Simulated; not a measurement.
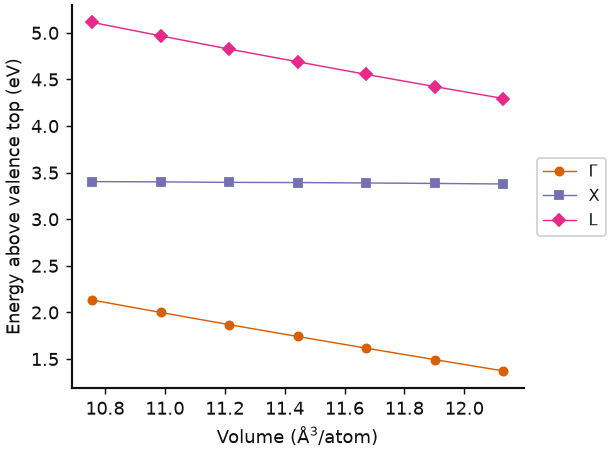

Lowest conduction level at each named k point, counted from the valence-band top at Γ.

System: zincblende GaN, space group F-43m (No. 216), 2 atoms in the primitive cell. The cell is scaled uniformly. Computed with an electronic-structure code: revPBE with D3(BJ) dispersion, built-in PAW, no spin polarisation, no spin-orbit coupling, 10×10×10 k mesh, 420 eV cutoff.

How does each level move from 10.76 Å³/atom to 12.13 Å³/atom?

Γ falls by 0.76 eV, X stays within 0.03 eV and L falls by 0.81 eV.

Which of these conduction levels is lowest, and does that change?

The lowest is the one at Γ, over the whole range, so among these points the gap stays direct.

What are the deformation potentials dE/d ln V?

Straight lines against ln V have slopes of −6.3 eV at Γ, −0.2 eV at X and −6.8 eV at L.

The values:
| volume | Γ (eV) | X (eV) | L (eV) |
| --- | --- | --- | --- |
| 10.76 Å³/atom | 2.13 | 3.40 | 5.11 |
| 10.99 Å³/atom | 2.00 | 3.40 | 4.97 |
| 11.21 Å³/atom | 1.87 | 3.40 | 4.83 |
| 11.44 Å³/atom | 1.74 | 3.39 | 4.69 |
| 11.67 Å³/atom | 1.62 | 3.39 | 4.55 |
| 11.90 Å³/atom | 1.49 | 3.38 | 4.42 |
| 12.13 Å³/atom | 1.37 | 3.38 | 4.30 |

The PAW data sets were made with another functional. LDA, GGA and most meta-GGA functionals understate gaps. The usual form of GaN is wurtzite.

Timing: 7 timed runs behind this (revPBE+D3(BJ) single point; inputs of 2 atoms) took 0.71 to 0.96 s of wall time each (median 0.74 s), on 2 threads of AMD EPYC 7B13 (Zen 3). Launch command: `dft run input.yaml --threads 2 --pin off --max-ram 5120MiB --backend cpu --events-out ev --progress --plain --runs-dir out`. The hosts were shared, so the times are rough. The program was a development build.
